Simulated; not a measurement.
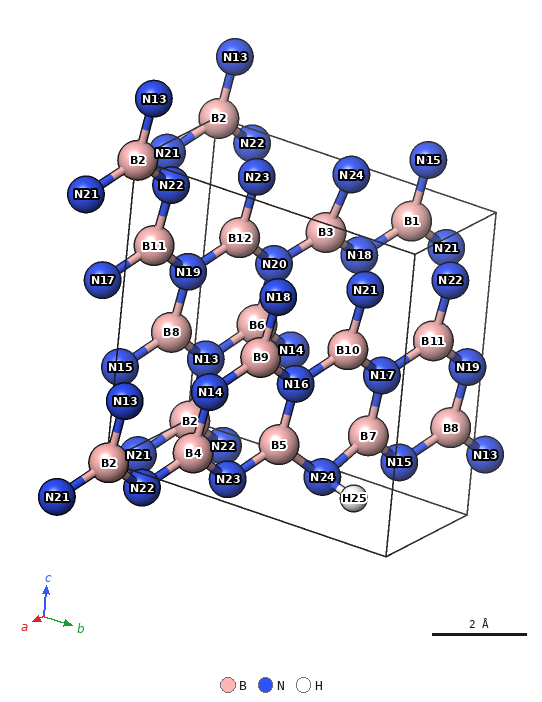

*The input geometry (ball-and-stick view of the cell of the calculation, seen slightly off an axis; bonded neighbours outside the cell are drawn too; atoms are numbered from 1 in the order of the input).*

Near neighbours in the crystal (not all of them lie inside the picture): B has 3 N at 1.42 to 1.53 Å; N has 3 B at 1.42 to 1.45 Å; N has 3 B at 1.53 Å and 1 H at 1.05 Å; H has 1 N at 1.05 Å.

Run report: B12HN12 (charge +1), single-point calculation

- system: B12HN12 (defect cell, 25 atoms in the cell, total charge +1)
- method: DFT, PBE, dispersion d3bj, plane waves, PAW, no spin polarisation

The structure derives from a Materials Project entry. Figures and captions count atoms from 1; the log counts them from 0 in places.

### Input file
```yaml
crystal:
  lattice:
    - [-3.7615274009, -3.3394822066, -4.3376638254]
    - [3.7615274009, -3.3394822066, 4.3376638254]
    - [-3.7615274009, 3.3394822066, 4.3376638254]
  atoms:
    - { symbol: B, position: [0.1639942746, 0.7534787563, 0.9166835792] }
    - { symbol: B, position: [1.0035557362, 0.0082341266, -0.0008852264] }
    - { symbol: B, position: [0.3289267957, 0.5048197133, 0.8234794125] }
    - { symbol: B, position: [0.8299034732, 0.2514629791, 0.0842195956] }
    - { symbol: B, position: [0.676146192, 0.5052801854, 0.1702657231] }
    - { symbol: B, position: [0.1615535302, 0.2513465615, 0.4159522556] }
    - { symbol: B, position: [0.5023666676, 0.7655028608, 0.2575366824] }
    - { symbol: B, position: [0.328403008, 0.0019001987, 0.3348686611] }
    - { symbol: B, position: [0.991802678, 0.4969908164, 0.4995520621] }
    - { symbol: B, position: [0.8312731274, 0.7535605803, 0.5838814747] }
    - { symbol: B, position: [0.6613233063, 0.0017938481, 0.6678993669] }
    - { symbol: B, position: [0.4964662589, 0.252074661, 0.7500141435] }
    - { symbol: "N", position: [0.163027274, 0.0860315893, 0.249318628] }
    - { symbol: "N", position: [0.9932854352, 0.3322796043, 0.3334003051] }
    - { symbol: "N", position: [0.3286953162, 0.8352458395, 0.1674182289] }
    - { symbol: "N", position: [0.8277085221, 0.5830811396, 0.4166824208] }
    - { symbol: "N", position: [0.6621837266, 0.8352022089, 0.5009510595] }
    - { symbol: "N", position: [0.1604697329, 0.5827868298, 0.7497428347] }
    - { symbol: "N", position: [0.4946840341, 0.0843571411, 0.5840810358] }
    - { symbol: "N", position: [0.32887623, 0.334921387, 0.666293364] }
    - { symbol: "N", position: [1.0010555939, 0.8393247544, 0.8326696686] }
    - { symbol: "N", position: [0.8309081182, 0.0858076963, 0.9174298372] }
    - { symbol: "N", position: [0.6633917595, 0.335285319, 1.0004551678] }
    - { symbol: "N", position: [0.5403709908, 0.6299059807, 0.0838091643] }
    - { symbol: H, position: [0.6968396872, 0.7877521323, 0.0841797892] }
total_charge: 1
basis:
  ecutwfc: 420
  xc_grid: 2
kpoints:
  mp_grid: { grid: [2, 2, 2], shift: [0.5, 0.5, 0.5] }
hamiltonian:
  xc: pbe
  dispersion: d3bj
scf:
  occupations: { method: gaussian, width: 0.02 }
  lower_state_search: standard
output:
  forces: true
  eigenvalues: true
```

Launch command:
```bash
dft run input.yaml --threads 4 --pin off --max-ram 8192MiB --backend cpu --events-out ev --progress --plain --runs-dir out
```

### What the program printed
```
Engine: dft, aarch64-unknown-linux-gnu
Pseudopotentials: kind: paw
Pseudopotential: B, paw, valence charge 3, recommended cutoff 420 eV (normal), B.paw
Pseudopotential: N, paw, valence charge 5, recommended cutoff 420 eV (normal), N.paw
Pseudopotential: H, paw, valence charge 1, recommended cutoff 420 eV (normal), H.paw
Functional definition: PBE
  parameter kappa = 0.804
  parameter beta = 0.06672455060314922
  exchange = pbe_x(kappa = kappa, mu = beta*pi^2/3)
  correlation = pbe_c(beta = beta)
Crystal: 25 atoms, lattice volume = 217.951 Å³
Basis set: ecut = 420 eV, 4277 PW (Γ), exchange–correlation on 90×90×90 points (8 copies of the dense FFT grid, shifted against one another)
Bands: 73, of which v1, the nominal top of the filled ones, is band 48 counted from 1 (47 counted from 0)
Symmetry: 1 space group operations
Space group: P1 (ITA 1), of the structure as read, at distance tolerance 6.0e-5 Å
k-points: 4 of 8 (time reversal used)
Non-local potential: B, projectors of the file, l = 0: 2, l = 1: 2, l = 2: 1
Non-local potential: N, projectors of the file, l = 0: 2, l = 1: 2, l = 2: 1
Non-local potential: H, projectors of the file, l = 0: 2, l = 1: 1
PAW form: soft (Blöchl's): semilocal exchange-correlation on the pseudo side does not see the compensation charge
PAW one-centre angular grid: B, 110 points (default); XC on 64 Gauss nodes
PAW one-centre angular grid: N, 110 points (default); XC on 64 Gauss nodes
PAW one-centre angular grid: H, 110 points (default); XC on 64 Gauss nodes
Initial density: superposition of atomic densities (neutral atoms scaled as one to the charged cell's electrons: chi_scale 0, normalization atom), corrected by the library's trained network
Initial wavefunctions: pseudopotential atomic-orbital guess
Functional: x = pbe(κ = 0.804, μ = 0.2195149727645171), c = pbe(β = 0.06672455060314922)
SCF iter   1: F=—  HF=-6533.873750 eV  |F-HF|=—  |Δ(HF+E_count)|=         —  Δρ=1.36e-2  dr2=4.04e-1  ethr=1.77e-3  ⟨swp⟩=6.0  Hψ=1319  notcnv=0  defer=47
preconditioner: auto → Resta (q_TF=auto, 2.380 Å⁻¹)  ε∞=3.4  [insulator: Δε(μ)=4.057 eV  Ē_g=15.968 eV  σ=0.020 eV  W_gap=1.00  n_scr=58 (ndim 8)  ℏωp=24.6 eV  f_vac=0.007  D(μ)=0.00/eV (n_scr^D=0)  ε∞_Penn≈3.4]
SCF iter   2: F=—  HF=-6533.760264 eV  |F-HF|=—  |Δ(HF+E_count)|=   1.13e-1  Δρ=3.30e-3  dr2=2.86e-2  ethr=4.21e-4  ⟨swp⟩=2.2  Hψ=506  notcnv=0  defer=72
SCF iter   3: F=—  HF=-6533.756608 eV  |F-HF|=—  |Δ(HF+E_count)|=   3.66e-3  Δρ=1.60e-3  dr2=7.64e-3  ethr=2.98e-5  ⟨swp⟩=3.0  Hψ=438  notcnv=0  defer=4
automatic band count: iteration 3 solves 56 bands in place of 73: the levels show a gap, and the empty bands left out lie too high to hold charge; the band table lists the bands solved (type scf.n_extra_bands for more)
SCF iter   4: F=—  HF=-6533.755556 eV  |F-HF|=—  |Δ(HF+E_count)|=   1.05e-3  Δρ=3.09e-4  dr2=2.64e-4  ethr=7.95e-6  ⟨swp⟩=2.8  Hψ=422  notcnv=0  defer=4
SCF iter   5: F=—  HF=-6533.755663 eV  |F-HF|=—  |Δ(HF+E_count)|=   1.07e-4  Δρ=1.53e-4  dr2=4.90e-5  ethr=2.75e-7  ⟨swp⟩=2.0  Hψ=406  notcnv=0  defer=4
SCF iter   6: F=—  HF=-6533.755628 eV  |F-HF|=—  |Δ(HF+E_count)|=   3.49e-5  Δρ=3.41e-5  dr2=2.21e-6  ethr=5.10e-8  ⟨swp⟩=2.0  Hψ=412  notcnv=0  defer=4
SCF iter   7: F=—  HF=-6533.755632 eV  |F-HF|=—  |Δ(HF+E_count)|=   3.82e-6  Δρ=8.16e-6  dr2=1.29e-7  ethr=2.30e-9  ⟨swp⟩=2.0  Hψ=412  notcnv=0  defer=4
SCF iter   8: F=-6533.755632 eV  HF=-6533.755632 eV  |F-HF|=2.40e-8  |Δ(HF+E_count)|=   1.55e-7  Δρ=4.82e-6  dr2=4.60e-8  ethr=1.04e-10  ⟨swp⟩=9.8  Hψ=932  notcnv=0
SCF 1 converged in 8 iterations: F = -6533.755632 eV  dr2 = 4.60e-8
  greatest PAW one-centre occupation: 0.798 electrons in one spin orbital (limit 2), on the N atom at site 17 (counted from 0), in its partial waves of l = 0
SCF converged after 8 iterations
Free energy (F): -6533.755632 eV
Harris-Foulkes:  -6533.755632 eV  (|F-HF|=2.40e-8)
Internal energy: -6533.755632 eV  (E = F + TS)
E sigma→0 (E₀):  -6533.755632 eV
Fermi energy:    6.743915 eV
--- Per-component energies (eV) ---
  E_band       = -237.634971
  E_kinetic    = 2199.558536
  E_local      = -4180.212977  (includes V_loc(G=0)·N_el)
  E_nonlocal   = 693.812994
  E_hartree    = 1347.758719
  E_xc         = -1106.234849
  E_vxc        = -1372.400426  (∫ρ·V_xc dr)
  E_paw        = -2481.525217  (= ΣΔE_a)
  E_vpaw       = -273.910751  (= ΣTr[D̂ρ^β])
  E_aug_tail   = 0.000001  (compensation charges beyond the density's cutoff)
  E_ewald      = -3003.422913
  E_disp       = -3.489926  (pairwise vdW)
  E_smearing   = -0.000000  (= −TS)
  E_closure    = -0.000000  (closes the sum)
  E_deformation_potential = 13.655772  (in the stress; not in F)
  Σ components = -6533.755632   (vs F -6533.755632, Δ=0.00e0)
--- Forces (eV/Å), atoms counted from 1 ---
  atom   1  B     -0.00096941    -0.00054505    -0.00062019
  atom   2  B      0.00178209     0.00925343     0.00752271
  atom   3  B      0.00109821     0.00705120     0.00361021
  atom   4  B     -0.00035463     0.00044927    -0.00120377
  atom   5  B      0.00058339     0.00972215     0.00269465
  atom   6  B      0.00169973    -0.00168626     0.00100374
  atom   7  B      0.00098854     0.00240574    -0.00429848
  atom   8  B     -0.00360258    -0.00108903    -0.00035865
  atom   9  B     -0.00064745     0.00549732    -0.00130301
  atom  10  B      0.00144491    -0.00056401    -0.00098761
  atom  11  B      0.00138604    -0.00199868    -0.00096831
  atom  12  B     -0.00085063    -0.00195208    -0.00143448
  atom  13  N      0.00346372    -0.00202324     0.00031667
  atom  14  N     -0.00008792    -0.00231663     0.00114006
  atom  15  N      0.00032349    -0.00206092     0.00042132
  atom  16  N      0.00037027     0.00018150     0.00183138
  atom  17  N      0.00050475    -0.00271945    -0.00042612
  atom  18  N      0.00000116    -0.00020609     0.00074585
  atom  19  N      0.00032136    -0.00149712    -0.00008691
  atom  20  N      0.00003421    -0.00140231    -0.00138052
  atom  21  N     -0.00022760    -0.00111548    -0.00175922
  atom  22  N     -0.00268468    -0.00582493    -0.00029692
  atom  23  N      0.00178649     0.00062778    -0.00030474
  atom  24  N     -0.00127765    -0.00737040    -0.00170410
  atom  25  H     -0.00509584    -0.00081289    -0.00214191
  max |Σ_I F_I| component: 1.17e-5 eV/Å
--- Band table (eV) ---
  k-point 0: bands = ["-13.1847", "-12.1580", "-12.1077", "-12.0987", "-10.9947", "-10.1995", "-10.1712", "-10.1702", "-10.0762", "-9.8502", "-9.8156", "-9.7297", "-3.7663", "-3.6759", "-3.6356", "-3.5228", "-2.9939", "-2.8910", "-2.6980", "-2.6752", "-2.1089", "-0.5860", "-0.3253", "-0.3032", "-0.2844", "-0.1849", "-0.1461", "-0.0204", "0.0439", "0.4278", "0.4703", "0.5007", "0.8597", "0.9978", "1.0672", "1.1539", "1.6481", "2.1402", "2.2796", "2.3327", "2.3557", "3.2233", "3.2548", "3.2756", "3.5057", "3.7950", "3.8332", "3.8505", "9.0743", "9.8418", "9.9206", "10.0932", "10.4632", "10.8058", "10.9211", "10.9486"]
  k-point 1: bands = ["-13.3190", "-12.2791", "-11.6944", "-11.4613", "-11.3617", "-10.7978", "-10.4770", "-10.4183", "-10.3743", "-9.8350", "-9.2839", "-9.2385", "-4.1179", "-3.2029", "-3.1628", "-3.1082", "-2.9317", "-2.8786", "-2.8031", "-2.4160", "-2.3394", "-2.1781", "-0.8044", "-0.7578", "-0.4078", "-0.2945", "0.0086", "0.4307", "0.4957", "0.5633", "0.6459", "0.6755", "0.8567", "0.9049", "1.2108", "1.4285", "1.5591", "1.7764", "1.8697", "2.1224", "2.8589", "2.9478", "2.9512", "3.4158", "3.4191", "3.7434", "4.4675", "4.7963", "9.2017", "9.4328", "9.4478", "10.0960", "10.9303", "10.9452", "11.0396", "11.9242"]
  k-point 2: bands = ["-13.2365", "-12.3968", "-11.8442", "-11.4566", "-11.3054", "-11.2082", "-10.4078", "-9.9168", "-9.7789", "-9.7433", "-9.6336", "-9.4662", "-4.1470", "-4.1063", "-3.9226", "-3.6402", "-3.0705", "-2.8418", "-2.4528", "-1.2399", "-1.0880", "-0.9268", "-0.8194", "-0.7594", "-0.6821", "-0.6316", "-0.5853", "-0.2120", "0.5732", "0.5995", "0.7930", "0.8260", "0.8675", "0.8780", "0.9620", "1.1112", "1.7340", "1.8511", "2.0583", "2.5032", "2.6931", "2.7118", "2.8134", "3.3608", "3.8068", "3.8514", "4.1674", "4.7222", "8.6915", "9.3557", "9.6957", "10.1001", "10.4186", "10.6308", "10.7813", "11.7716"]
  k-point 3: bands = ["-13.2832", "-12.4606", "-11.8059", "-11.2280", "-11.0147", "-10.9948", "-10.7335", "-10.4179", "-9.8903", "-9.6973", "-9.5782", "-9.5118", "-3.5063", "-3.4742", "-3.3896", "-3.2891", "-3.0744", "-2.8873", "-2.5244", "-1.8360", "-1.6831", "-1.6056", "-1.4948", "-1.2137", "-1.1729", "-1.0424", "-1.0308", "-0.2997", "0.7604", "0.9952", "1.0895", "1.1215", "1.1323", "1.2666", "1.3028", "1.3428", "1.7673", "2.0840", "2.3440", "2.4521", "2.6905", "2.8540", "2.9964", "3.2385", "3.6711", "3.7210", "4.3316", "4.4990", "9.1634", "9.8713", "9.8833", "10.2013", "10.2140", "10.3816", "11.4187", "12.2602"]
```

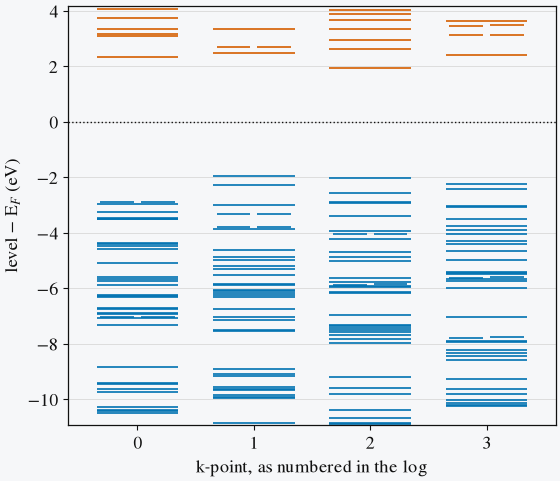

*Kohn–Sham levels near the Fermi level (dotted) at the few k-points that the log prints; levels within 0.02 eV of each other stand side by side.*

Among these points the highest filled and lowest empty levels are 3.90 eV apart, which is the gap on the mesh.

### Results in brief

```tsv
quantity	value
outcome	converged
electrons treated	96
free energy	−6533.7556 eV
Fermi energy	6.744 eV
gap on the k-point mesh	3.90 eV
largest force (length of the vector)	0.012 eV/Å
hardware	4 threads of Arm Neoverse V2, 24 GiB of memory available, shared host
wall time	1.7 s (CPU time 6.1 s)
peak memory	0.56 GiB
```

### Remarks

Settings noted for this run: scf.lower_state_search set to standard. The k-point mesh may be coarse for a cell of this size, so the results may not be converged.
